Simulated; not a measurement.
The calculation's input:

```
crystal:
  lattice:
    - [-4.574440391, 0.0, 0.0]
    - [-2.2872201955, -3.9615815867, 0.0]
    - [0.0, 0.0, 13.1331144996]
  atoms:
    - { symbol: Si, position: [0.6716638696, 0.1641680652, 0.4166666667] }
    - { symbol: Si, position: [0.6716638696, 0.1641680652, 0.9166666667] }
    - { symbol: Si, position: [0.8358319348, 0.8358319348, 0.0833333333] }
    - { symbol: Si, position: [0.8358319348, 0.8358319348, 0.5833333333] }
    - { symbol: Si, position: [0.8358319348, 0.3283361304, 0.25] }
    - { symbol: Si, position: [0.8358319348, 0.3283361304, 0.75] }
    - { symbol: Si, position: [0.3283361304, 0.8358319348, 0.4166666667] }
    - { symbol: Si, position: [0.3283361304, 0.8358319348, 0.9166666667] }
    - { symbol: Si, position: [0.1641680652, 0.1641680652, 0.0833333333] }
    - { symbol: Si, position: [0.1641680652, 0.1641680652, 0.5833333333] }
    - { symbol: Si, position: [0.1641680652, 0.6716638696, 0.25] }
    - { symbol: Si, position: [0.1641680652, 0.6716638696, 0.75] }
    - { symbol: Mo, position: [0.5, 1.0, 0.25] }
    - { symbol: Mo, position: [0.5, 1.0, 0.75] }
    - { symbol: Mo, position: [0.5, 0.5, 0.0833333333] }
    - { symbol: Mo, position: [0.5, 0.5, 0.5833333333] }
    - { symbol: Mo, position: [0.0, 0.5, 0.4166666667] }
    - { symbol: Mo, position: [0.0, 0.5, 0.9166666667] }
basis:
  ecutwfc: 420
kpoints:
  mp_grid: { grid: [10, 10, 3] }
hamiltonian:
  xc: pbesol
scf:
  occupations: { method: gaussian, width: 0.15 }
output:
  forces: true
  stress: true
  eigenvalues: true
  write_density: true
  write_potential: true
  elf: true
  volumetric_format: npy
```

Run with:

```sh
dft run input.yaml --threads 2 --pin off --max-ram 5120MiB --backend cpu --events-out ev --progress --plain --runs-dir out
```

Space group P6₂22; a cell that goes back to a database of computed crystals (as listed there, or changed since), not necessarily the ambient phase; computed without spin polarisation.

These are results of an electronic-structure code, DFT PBEsol, scalar-relativistic, plane waves, PAW, not measurements.

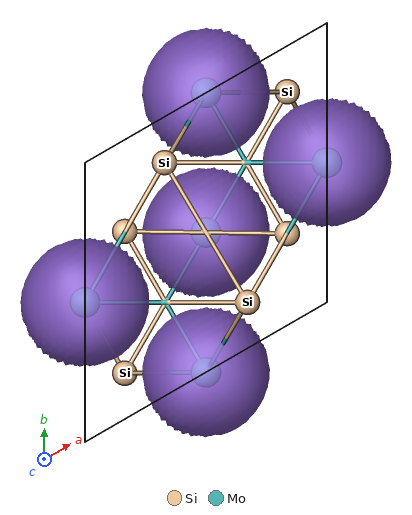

Si2Mo. Isosurface of the valence pseudo-density at 0.6 e/Å³ (purple), seen along the c axis. Sticks mark near contacts.

Which contacts does the surface bridge?

Answer. At this value the density breaks into separate islands; it holds about 45 % of the electrons treated as valence (semicore included). It bridges none of the near contacts. It is pinched off along the sampled Si–Si (2.55 Å), Si–Mo (2.56 Å), Si–Si (2.60 Å) and Si–Mo (2.63 Å) contacts. On the grid the lowest density along these lines, outside the cores, is 0.37 e/Å³ (Si–Si, 2.55 Å), 0.42 e/Å³ (Si–Mo, 2.56 Å), 0.34 e/Å³ (Si–Si, 2.60 Å) and 0.39 e/Å³ (Si–Mo, 2.63 Å).

The PBEsol single point behind this (18 atoms in its input) needed 39 s of wall time on 2 threads of Arm Neoverse V1, with a peak memory of 0.75 GiB. The host was shared, so the time is rough. The program was a development build.
